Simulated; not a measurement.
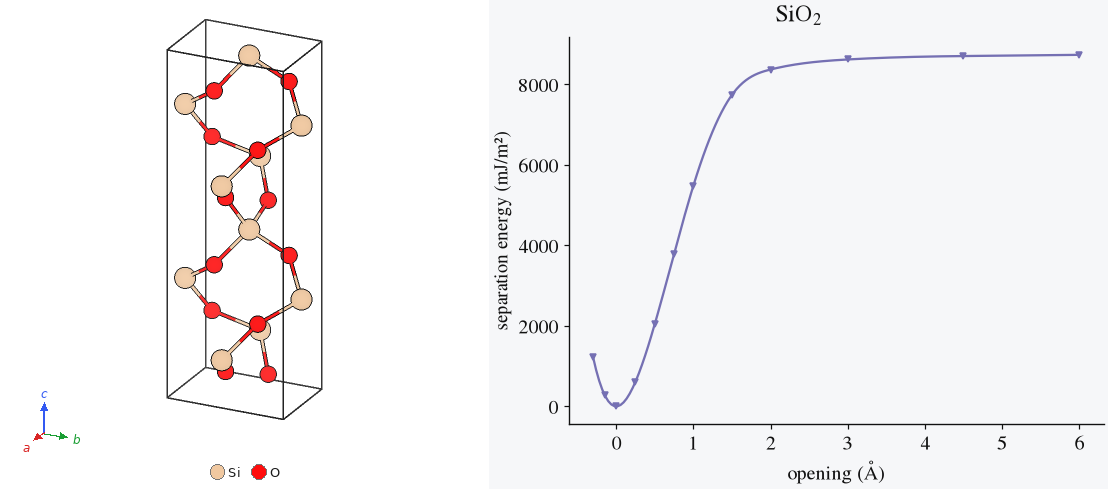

The picture above shows the separation energy against opening for SiO₂, space group P3_121 (No. 152). The cell is drawn beside the plot.

Structure:
```xyz
18
Lattice="-4.9250 0.0000 0.0000 -2.4625 -4.2651 0.0000 0.0000 0.0000 10.8349" Properties=species:S:1:pos:R:3 pbc="T T T"
Si   -5.0759   -4.2651    8.7088
Si   -5.0759   -4.2651    3.2913
Si   -3.6182   -2.2633   10.5146
Si   -3.6182   -2.2633    5.0971
Si   -1.1558   -2.0018    1.4855
Si   -1.1558   -2.0018    6.9029
O    -6.0124   -3.1204    8.0673
O    -6.0124   -3.1204    2.6499
O    -4.1414   -3.6467    9.8732
O    -4.1414   -3.6467    4.4557
O    -4.6211   -1.7632    0.8440
O    -4.6211   -1.7632    6.2615
O    -2.1586   -2.5020    0.3211
O    -2.1586   -2.5020    5.7385
O    -3.5499   -1.1448    9.3502
O    -3.5499   -1.1448    3.9327
O    -1.6789   -0.6184    7.5444
O    -1.6789   -0.6184    2.1269
```

How it was computed, with an electronic-structure code: rigid opening of a crystal across a plane by lengthening cell vector c along the normal, one cut a cell, unrelaxed, by plane-wave density functional theory with PAW datasets, free energies less that of the undisturbed cell; scalar-relativistic. Level: r2SCAN, no spin polarisation.

wave cutoff 500 eV; k mesh 5×5×2; occupations Gaussian; smearing width 0.05 eV; k shift (0, 0, 0) (mesh steps); start relaxed; height of the cut 0 (fraction of cell vector c).

**What work of separation does the curve reach?**

The energy levels off at about 8740 mJ/m², the work of separating the two rigid halves, or 4370 mJ/m² for each new face on average.

**Is the starting structure at a minimum along this coordinate?**

Yes: the energy rises on both sides of the starting structure, which is therefore a minimum along this path.

**What does the calculation give for the greatest sampled traction?**

70.7 GPa.

Note: gap closes along the scan on a mesh chosen for the insulator; odd k mesh can miss points on the zone edge.

Cost: 12 of the runs behind this (r2SCAN single point; inputs of 18 atoms) took 17 s to 2.2 min of wall time each (median 58 s), on 2 threads of Arm Neoverse V1. Launch command: `dft run input.yaml --threads 2 --pin off --max-ram 5120MiB --backend cpu --events-out ev --progress --plain --runs-dir out`. The hosts were shared with other jobs. The program was a development build.
